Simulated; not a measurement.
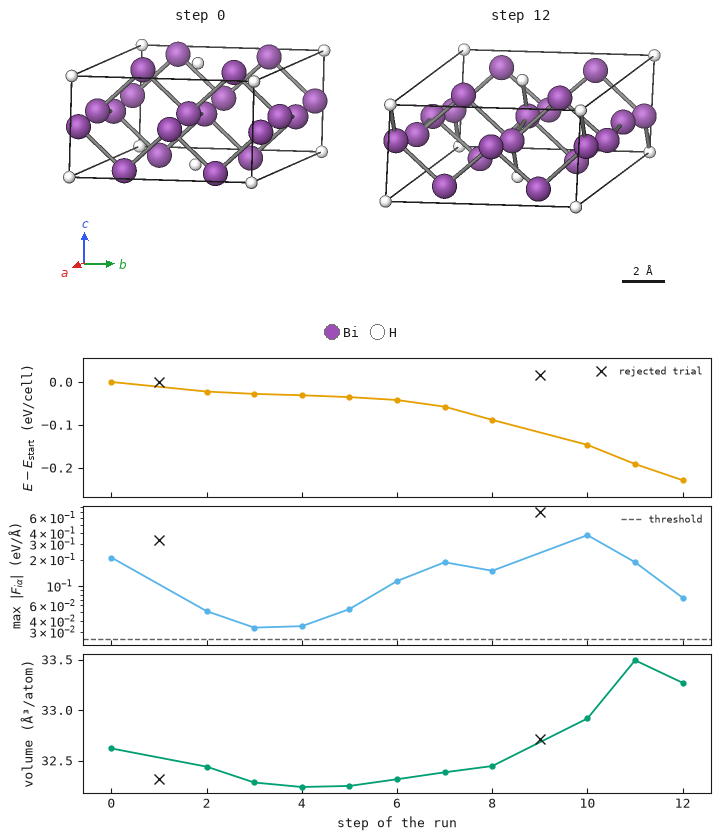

First and last geometry of a relaxation of solid Bi$_{8}$H (set up in C2/m), with the history of the run. Style: ball-and-stick. Shown: the conventional cell (2 times the calculation's cell), slightly off an axis. Lengths and directions refer to the drawn axes.

Case: 1 H put on empty site 1 of 4 host cells, relaxed.

Theory: DFT r2SCAN, scalar-relativistic, plane waves, PAW. Set-up: plane-wave cutoff 500 eV; k-point mesh 4 × 4 × 8; occupations gaussian; smearing width 0.1 eV; no spin polarisation; cell and atoms relaxed; force threshold 0.025 eV/Å; at most 70 steps.

Read the history and describe the run.

The run was cut off at its time limit before the relaxation converged, so the last structure is only a point on the way. The largest moves relative to the cell, 0.48 Å, are those of Bi atoms. H stays in place. The volume changes by +2.0 %, with a 13.326 → 14.054 Å (+5.5 %), b 9.074 → 9.471 Å (+4.4 %), c 4.880 → 4.673 Å (−4.2 %), β 95.7° → 105.7°. Some distances before and after: Bi–H 2.905 → 2.131 Å, Bi–Bi 3.072 → 3.221 Å, Bi–Bi 3.072 → 2.990 Å, Bi–Bi 3.072 → 3.111 Å. New near contacts form: Bi–H (2.91 → 2.13 Å). Bond angles that change, for instance: Bi–Bi–Bi 95.2° → 80.9°, Bi–Bi–Bi 95.2° → 84.7°, Bi–Bi–Bi 95.2° → 99.7°. The space group stays C2/m (No. 12). The energy falls by 0.229 eV per cell of the calculation in 10 accepted moves (12 points after the start). Largest force component: 0.21 eV/Å at the start, 0.074 eV/Å at the end. Pressure: −0.08 GPa at the start and −0.30 GPa at the end. The line search rejected the trial steps at points 1, 9 of the run, counted from 0.

Timing: the r2SCAN cell relaxation behind this (9 atoms in its input) was stopped at its time limit after 15 min of wall time on 2 threads of Intel Xeon Platinum 8259CL (Skylake/Cascade Lake), with a peak memory of 1.9 GiB. The command was `dft run input.yaml --threads 2 --pin off --max-ram 5120MiB --backend cpu --events-out ev --progress --plain --runs-dir out`. The machine was shared, so the time is rough. The program was a development build.
